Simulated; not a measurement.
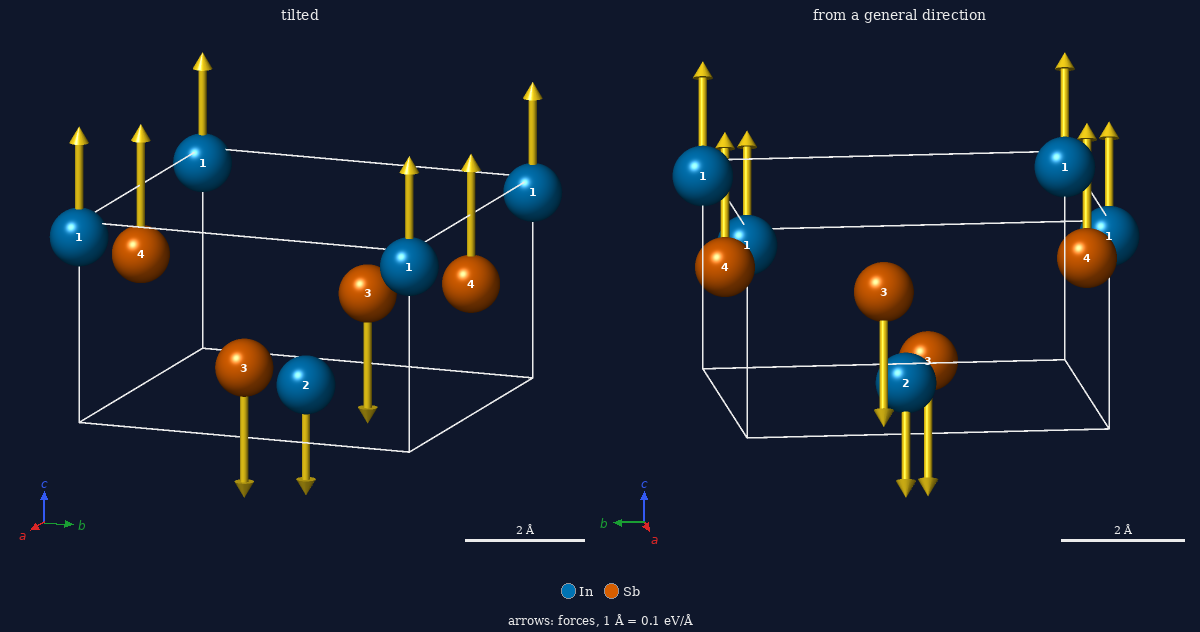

Spheres-only drawing of the structure, looking slightly off an axis and from a general direction. The simulation cell is drawn as a box. The arrows are the computed forces on the atoms.

System: InSb. Calculation details: unnamed code, DFT PBE, scalar-relativistic, plane waves, PAW; 420 eV cutoff, an 8×8×14 sampling of the Brillouin zone, Gaussian smearing of 0.1 eV, no spin polarisation.

Q: Is the structure at rest?

A: No. The atoms still feel forces of up to about 0.18 eV/Å, above a usual threshold of 0.01 to 0.03 eV/Å.

Q: Where does the largest force act?

A: Sb3 and Sb4, about 0.18 eV/Å.

Q: Average the force magnitudes by element.

A: Mean magnitudes: about In 0.15 eV/Å, Sb 0.18 eV/Å.

Provenance: a structure listed in the Materials Project. The cell was then strained or its atoms displaced on purpose. It was run through an electronic-structure code as a DFT input.

Run time: the PBE single point behind this (4 atoms in its input) took 22 s (wall time) on one thread (processor not recorded). The command was `dft run input.yaml --threads 1 --pin off --max-ram 1331MiB --backend cpu --events-out ev --progress --plain --runs-dir out`. The program was a development build.
